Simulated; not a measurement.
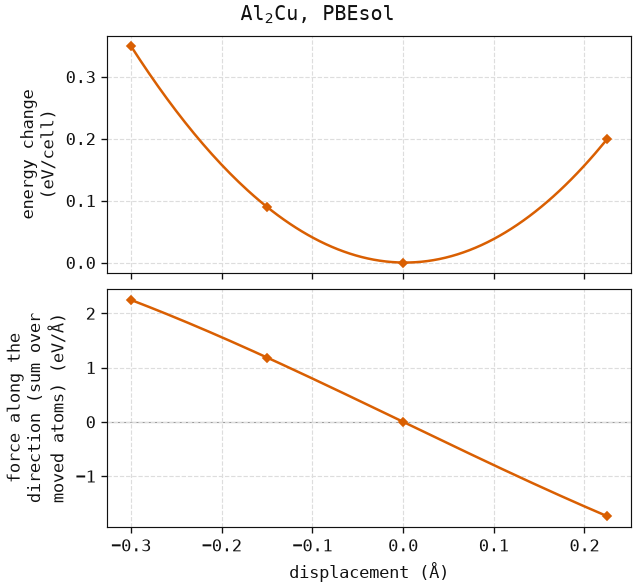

The figure shows the energy change and force along the direction (sum over moved atoms) against displacement for Al₂Cu, space group I4/mcm (No. 140).

The given structure:
```xyz
6
Lattice="-2.9966 2.9966 2.4139 2.9966 -2.9966 2.4139 2.9966 2.9966 -2.4139" Properties=species:S:1:pos:R:3 pbc="T T T"
Al    3.9514    0.9548    0.0000
Al    2.0417    0.9548    2.4139
Al   -0.9548    2.0417    2.4139
Al    0.9548    2.0417    0.0000
Cu    0.0000    0.0000    3.6209
Cu    0.0000    0.0000    1.2070
```

Calculation: all atoms of one element of a crystal moved along a line, all else fixed, by plane-wave density functional theory with PAW datasets, free energies less that of the undisturbed cell; scalar-relativistic. Level: PBEsol, no spin polarisation.

wave cutoff 420 eV; k mesh 12×12×12; occupations Gaussian; smearing width 0.15 eV; k shift (0, 0, 0) (mesh steps); start relaxed; moved element Cu; direction (0, 0, −1) (Cartesian unit vector).

Question: Is the given structure stable along this path?

Answer: Yes: the energy rises on both sides of the starting structure, which is therefore a minimum along this path.

Question: What does the force along the direction (sum over moved atoms) do across the range?

Answer: It falls from 2.24 eV/Å at displacement −0.300 Å to −1.74 eV/Å at 0.225 Å, and changes sign near 0.00 Å.

Run times: 4 of the runs behind this (PBEsol single point; inputs of 6 atoms) took 15 to 53 s of wall time each, on 1 to 2 threads of Arm Neoverse V1 or Intel Xeon Platinum 8259CL (Skylake/Cascade Lake). Launch command of the longest: `dft run input.yaml --threads 1 --pin off --max-ram 2560MiB --backend cpu --events-out ev --progress --plain --runs-dir out`. The hosts were shared, and the program was a development build.
